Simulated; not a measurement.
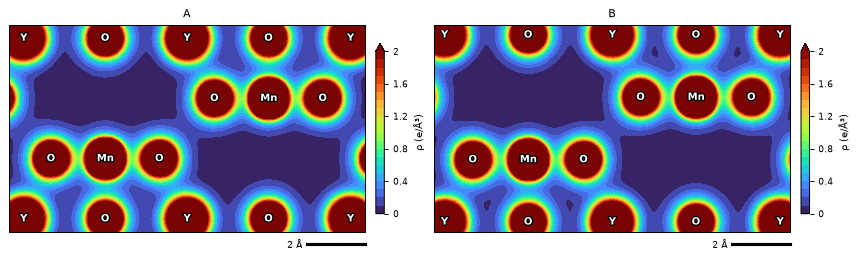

YMnO3. The valence pseudo-density of two cells that differ in size and shape, on the (110) plane of each (indices in the axes of the calculation cell), at one length scale and on one colour scale: B has 13.5 Å³ an atom and A 12.3.

Space group P6₃/mmc; spin-polarised.

Computed with DFT PBEsol, scalar-relativistic, plane waves, PAW.

In a PAW calculation such maps are meaningful between the atoms, not at the nuclei.

Question: What changes from the larger cell to the smaller?

Answer: From the larger cell to the smaller, the shortest Mn–O contact goes from 1.89 to 1.85 Å, and the density at its midpoint from 0.8 to 0.89 e/Å³; Y–O goes from 2.34 to 2.26 Å, and the density at its midpoint from 0.38 to 0.45 e/Å³; the pressure goes from −13 to 0.0 GPa; the largest moment (Mn) goes from 3.2 to 3.1 μB.

Cost: two timed runs behind this (inputs of 10 atoms) needed 2.3 min of wall time each, on 2 threads of Intel Xeon Platinum 8259CL (Skylake/Cascade Lake). Among them: PBEsol fixed-volume relaxation, 2.3 min. The hosts were shared, so the times are rough. The program was a development build.
